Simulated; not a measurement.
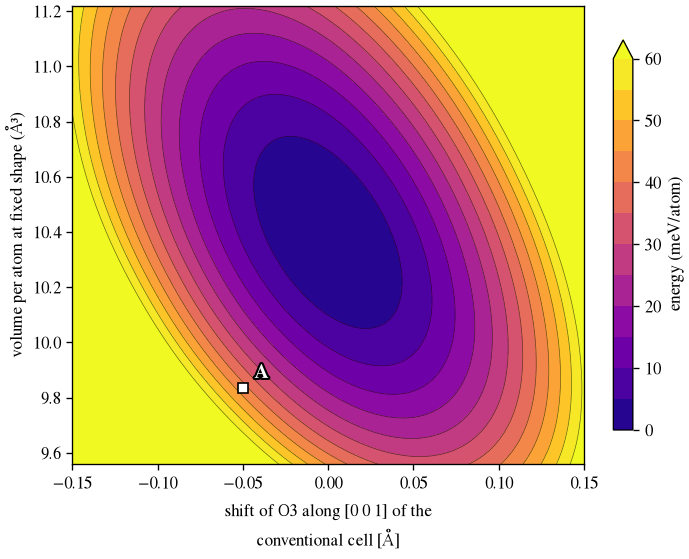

Al2O3 (P-6m2, No. 187; 5 atoms in the cell). 
- The energy is mapped over a free internal coordinate and the cell.
- First axis: shift of O3 along [0 0 1] of the conventional cell, Cartesian (0 0 1), its symmetry partners moved as symmetry demands (measured in the relaxed cell). Second axis: volume per atom at fixed shape.
- Nothing is relaxed (all other coordinates fixed).
- The grid has 7 × 7 points.
- Points are written as (first, second).
- Energies: meV/atom, counted from the lowest grid point.
- Theory: DFT PBE+D3(BJ), scalar-relativistic, plane waves, PAW. Settings: cutoff 520 eV, k-mesh 9×9×4 in the order of the run's cell vectors, gaussian smearing 0.05 eV, no spin polarisation.

Drawn: filled contours, one colour for all values above the top of the scale, the point A. Between grid points the surface is interpolated.

Which way does the force act at A, and how strong is it?

A, at (−0.05 Å, 9.835 Å³), is not a stationary point. The computed force is 650 meV/atom for each Å towards larger values of the first coordinate and 98.9 meV/atom for each Å³ towards larger values of volume per atom at fixed shape.

PAW datasets: the set soft_1.

Run time: the run behind this (5 atoms in its input) needed 7.4 min of wall time on one thread of Arm Neoverse N1. Launch command: `dft run input.yaml --threads 1 --pin off --max-ram 2048MiB --backend cpu --events-out ev --progress --plain --runs-dir out`. The host was shared, and the program was a development build.
